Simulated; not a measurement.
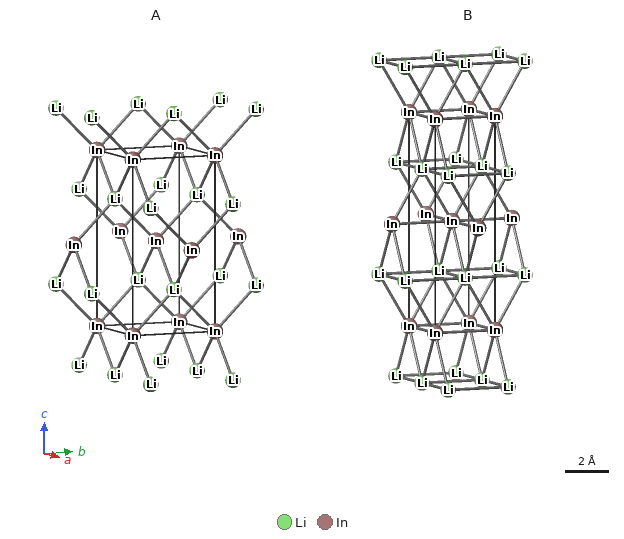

Two geometries of solid LiIn (set up in I-4m2) (coarse preliminary run), drawn at one scale. One is the start of a relaxation, the other its converged end. Style: ball-and-stick. Shown: the conventional cell (2 times the calculation's cell), slightly off an axis. Lengths and directions refer to the drawn axes.

Method: DFT PBE, scalar-relativistic, plane waves, PAW. (plane-wave cutoff 420 eV; k-point mesh 6 × 6 × 6; occupations gaussian; smearing width 0.1 eV; no spin polarisation; cell and atoms relaxed; force threshold 0.0325 eV/Å; at most 70 steps)

Question: Which geometry has the lower energy?

Answer: Structure B is the relaxed one. Case: 2 of 3 Li taken out, relaxed. The atoms keep their places relative to the cell (all moves are under 0.005 Å). Cell: a = b 4.220 → 3.075 Å (−27.1 %), c 8.342 → 10.132 Å (+21.5 %). Volume −35.5 %. Some distances before and after: Li–Li 4.220 → 3.075 Å, In–In 4.220 → 3.075 Å. Bond angles that change, for instance: In–Li–In 90.7° → 62.5°, Li–In–Li 90.7° → 62.5°, In–Li–In 119.6° → 137.0°. The space group stays I-4m2 (No. 119). The energy falls by 402 meV per atom in 9 accepted moves (11 points after the start). All forces vanish by symmetry, so only the cell relaxes. The pressure goes from −2.26 to 0.06 GPa. At 2 points the geometry stayed and the basis and grid were re-selected for the new cell (energy shift of 2.3 meV per atom at most each time). The run took 22 s on 2 threads of Arm Neoverse V1, with other jobs on the host, peak memory 0.37 GiB.
